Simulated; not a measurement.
```
Sn O
1.0
    -4.82652    4.82837    0.00000
    -4.82652   -4.82837    0.00000
     4.82652    0.00000    6.47633
Sn O
7 16
Direct
  0.87289 0.37221 0.74644
  0.12774 0.62441 0.24885
  0.37534 0.87664 0.75127
  0.50493 0.52881 0.00457
  0.74939 0.72018 0.49323
  0.00512 0.99889 0.99433
  0.25957 0.25000 0.50349
  0.43962 0.20706 0.95998
  0.75651 0.42971 0.50082
  0.00345 0.69266 0.99852
  0.24832 0.94186 0.49891
  0.31540 0.12456 0.24902
  0.57128 0.38964 0.75280
  0.82086 0.62457 0.24886
  0.06743 0.85966 0.74499
  0.95199 0.12426 0.24885
  0.18171 0.36813 0.74842
  0.43228 0.62445 0.24893
  0.68224 0.88049 0.74936
  0.50440 0.81932 0.99698
  0.72794 0.04178 0.53764
  0.99797 0.30698 0.99884
  0.25350 0.55618 0.49921
```

Spin-polarised.

All numbers below come from DFT PBE, scalar-relativistic, plane waves, PAW.

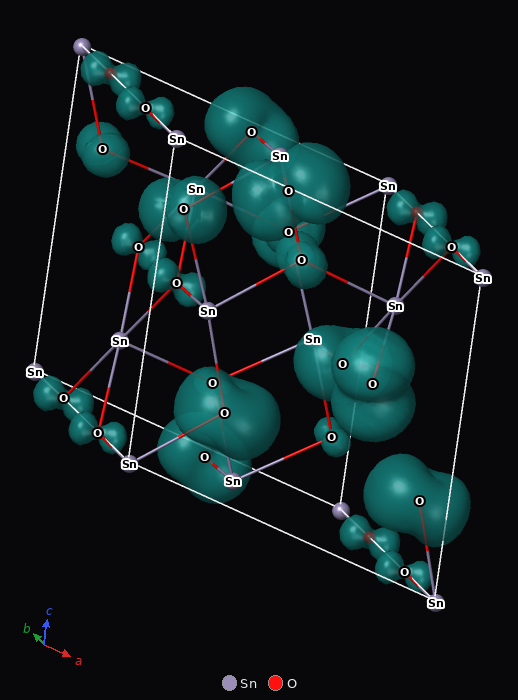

Sn7O16 (cell with a defect). Isosurface of the magnetisation density (up minus down) at +0.03 e/Å³ (teal), seen slightly off an axis. Sticks mark near contacts.

In a PAW calculation such maps are meaningful between the atoms, not at the nuclei.

### Describe the spin distribution.

The largest spin moments sit on O: +0.6 μB (×4) in one cell of 23 atoms, with smaller moments on other sites: O (up to +0.27 μB): parallel main moments (a ferromagnetic arrangement) in this solution. The cell of the calculation (23 atoms) carries 4.0 μB of net spin moment.

Run time: the PBE relaxation behind this (23 atoms in its input) needed 15 min of wall time on 4 threads of Arm Neoverse V1, with a peak memory of 1.3 GiB. Command: `dft run input.yaml --threads 4 --pin off --max-ram 10240MiB --backend cpu --events-out ev --progress --plain --runs-dir out`. The host was shared, and the program was a development build.
